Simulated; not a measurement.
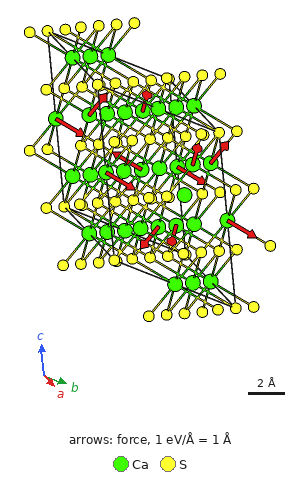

Starting geometry of a defect cell of composition Ca17S15 with the computed forces as red arrows. A ball-and-stick model of the cell of the calculation (origin shifted), seen slightly off an axis.

Case: Ca on a S site (b), charge +0, atoms relaxed at the host's cell.

All numbers below come from DFT PBE, scalar-relativistic, plane waves, PAW. Settings: plane-wave cutoff 420 eV; k-point mesh 2 × 2 × 2; occupations gaussian; smearing width 0.01 eV; mesh shifted by (0.5, 0.5, 0.5); no spin polarisation; atoms relaxed in a fixed cell; force threshold 0.025 eV/Å; at most 45 steps.

**Is this structure relaxed? If not, where do the atoms go?**

It isn't relaxed: the largest force vector, on Ca atoms, is 2.01 eV/Å. The atoms end up moving mostly along the starting forces (cosine between the two patterns 1.00). The largest moves, 0.26 Å, are those of Ca atoms. Largest moves by element: Ca 0.26 Å, S 0.02 Å. The lattice vectors keep their values. Among the contacts that change: Ca–S 2.856 → 2.598 Å, Ca–Ca 2.856 → 3.114 Å, Ca–S 2.856 → 2.869 Å. Bond angles that change, for instance: Ca–S–Ca 90.0° → 100.9°, S–Ca–S 180.0° → 169.1°, Ca–S–Ca 180.0° → 174.3°. The energy falls by 1.634 eV per cell of the calculation in 3 geometry steps. The largest force component goes from 2 to 0.00035 eV/Å. The run took of the order of 60 core-seconds on a shared host.
